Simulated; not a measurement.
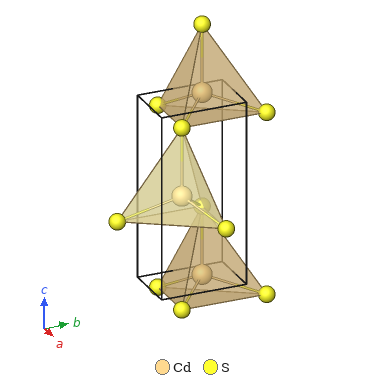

System: CdS, space group P6_3mc (No. 186). The picture shows the cell.

Input file:
```
crystal:
  lattice:
    - [4.15, 0.0, 0.0]
    - [-2.075, 3.5940054257, 0.0]
    - [0.0, 0.0, 6.737]
  atoms:
    - { symbol: Cd, position: [0.6666666667, 0.3333333333, 0.5] }
    - { symbol: Cd, position: [0.3333333333, 0.6666666667, 0.0] }
    - { symbol: S, position: [0.6666666667, 0.3333333333, 0.875] }
    - { symbol: S, position: [0.3333333333, 0.6666666667, 0.375] }
hamiltonian:
  xc: lda
  pseudopotentials: { kind: paw }
kpoints:
  mp_grid: { grid: [7, 7, 4] }
scf:
  occupations: { method: fixed }
output:
  eigenvalues: true
dielectric:
  method: response
```

Launched with:
```bash
dft run input.yaml --threads 2 --pin off --max-ram 5632MiB --backend cpu --events-out ev --progress --plain --runs-dir out
```

Calculation: Born effective charges by linear response at the zone centre, in units of the proton charge, Cartesian axes of the given cell; plane-wave DFT, no spin polarisation. Level: LDA.

k mesh 7×7×4; occupations fixed; potentials built-in PAW; wave cutoff 420 eV; density cutoff 1680 eV; program settings xc grid level 2, xc grid task field_response.

Describe the result: the mean Born effective charge of each atom. The cases: Cd 1; Cd 2; S 1; S 2.

All are equal in size, 2.16 e, and the charges add up to 0.00 e. The diagonal components of each atom differ by at most 0.09 e.

| atom | mean Born effective charge (e) | Born charge xx (e) | Born charge zz (e) |
| --- | --- | --- | --- |
| Cd 1 | 2.161 | 2.13 | 2.223 |
| Cd 2 | 2.161 | 2.13 | 2.223 |
| S 1 | −2.161 | −2.13 | −2.223 |
| S 2 | −2.161 | −2.13 | −2.223 |

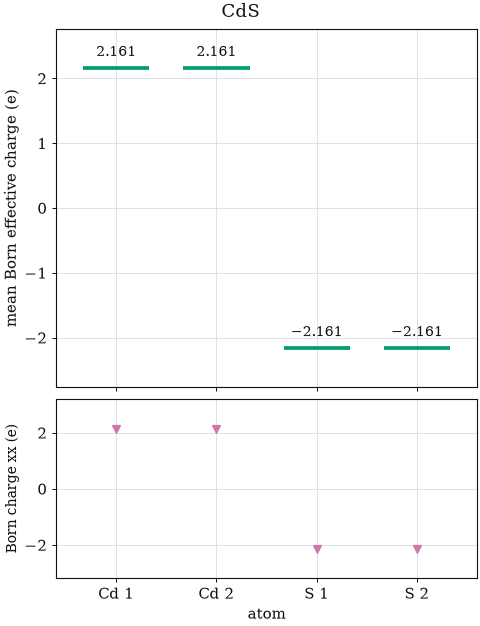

Cost: the run behind this (4 atoms in its input) took 4.6 min on 2 threads of Intel Xeon at 2.5 GHz (Skylake/Cascade Lake), with a peak memory of 1.7 GiB. The host was shared, so the time is rough. The program was a development build.
